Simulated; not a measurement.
System: CdS, space group Fm-3m (No. 225).

Starting cell:
```
CELL_PARAMETERS angstrom
0.00000 2.75324 2.75324
2.75324 0.00000 2.75324
2.75324 2.75324 0.00000
ATOMIC_POSITIONS crystal
Cd 0.00000 0.00000 0.00000
S 0.50000 0.50000 0.50000
```

Computed with an electronic-structure code: plane-wave DFT, no spin polarisation; energies at scaled volumes of the given cell, shape and fractions fixed, counted from the fit's minimum, third-order Birch-Murnaghan fit. Level: PBE0.

k mesh 4×4×4; occupations Fermi–Dirac; smearing width 0.05 eV; potentials built-in PAW; wave cutoff 420 eV; density cutoff 1680 eV.

What does the calculation give for the energy and pressure against volume? The volume takes the values 19.62, 20.04, 20.45, 20.87, 21.29, 21.71, 22.12 Å³/atom.

A third-order Birch–Murnaghan fit gives V0 = 20.33 Å³/atom, B0 = 81.8 GPa and B′ = 4.7. The energy is 6.80 meV/atom at volume 19.62 Å³/atom and 34.36 meV/atom at 22.12 Å³/atom; the lowest computed point is at volume 20.45 Å³/atom (0.16 meV/atom), and no other minimum shows. The pressure falls from 3.15 GPa at volume 19.62 Å³/atom to −5.69 GPa at 22.12 Å³/atom, and changes sign near 20.33 Å³/atom.

```json
{"volume (Å³/atom)": "19.62", "energy (meV/atom)": "6.80", "pressure (GPa)": "3.15"}
{"volume (Å³/atom)": "20.04", "energy (meV/atom)": "1.08", "pressure (GPa)": "1.22"}
{"volume (Å³/atom)": "20.45", "energy (meV/atom)": "0.16", "pressure (GPa)": "-0.50"}
{"volume (Å³/atom)": "20.87", "energy (meV/atom)": "3.60", "pressure (GPa)": "-2.03"}
{"volume (Å³/atom)": "21.29", "energy (meV/atom)": "10.50", "pressure (GPa)": "-3.39"}
{"volume (Å³/atom)": "21.71", "energy (meV/atom)": "20.96", "pressure (GPa)": "-4.60"}
{"volume (Å³/atom)": "22.12", "energy (meV/atom)": "34.36", "pressure (GPa)": "-5.69"}
```

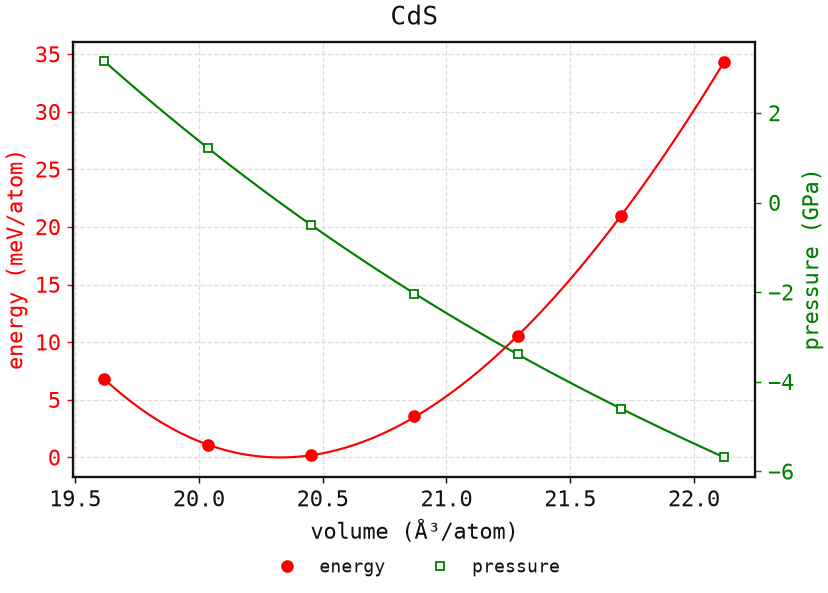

Limits of the calculation: coarse k mesh.

Run time: the PBE0 equation of state behind this (2 atoms in its input) needed 47 s of wall time on 2 threads of Arm Neoverse V1. The host was shared, so the time is rough. The program was a development build.
